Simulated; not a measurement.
A periodic structure is given below.

```xyz
2
Lattice="2.9861 0.0000 0.0000 0.0000 2.9861 0.0000 0.0000 0.0000 3.1205" Properties=species:S:1:pos:R:3 pbc="T T T"
Ti    0.0000    0.0000    0.0000
Co    1.4931    1.4931    1.5602
```

**Summarise the structure in words.**

It has the composition TiCo. The space group is P4/mmm (No. 123); the lattice is primitive tetragonal. Counting shared atoms by their share gives 1 Ti, 1 Co, or 2 atoms. Numbers of contacts at bonding distance: Ti 12 and Co 12. Some metal-metal contacts may not be counted.

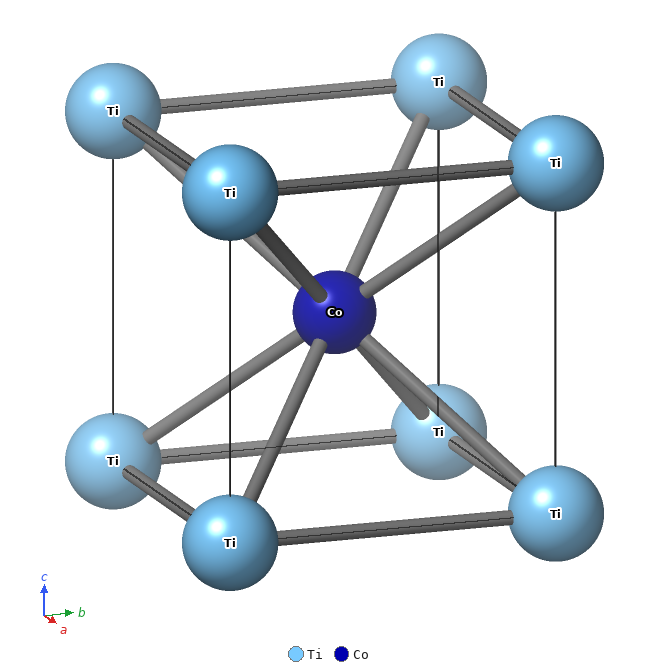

The crystal in a ball-and-stick representation, seen slightly off an axis. The outline marks the conventional unit cell.

The structure comes from a structure listed in the Materials Project. The cell was then strained or its atoms displaced on purpose. It was run through an electronic-structure code as a DFT input.

At this level of theory the cell isn't at rest (stretched, at -14 GPa), so its distances can differ from those at equilibrium, the more so the softer the solid.

The PBEsol single point behind this (2 atoms in its input) needed 38 s of wall time on one thread of AMD EPYC 7R43 (Zen 3), with a peak memory of 0.67 GiB. The host was shared with other jobs. The program was a development build.
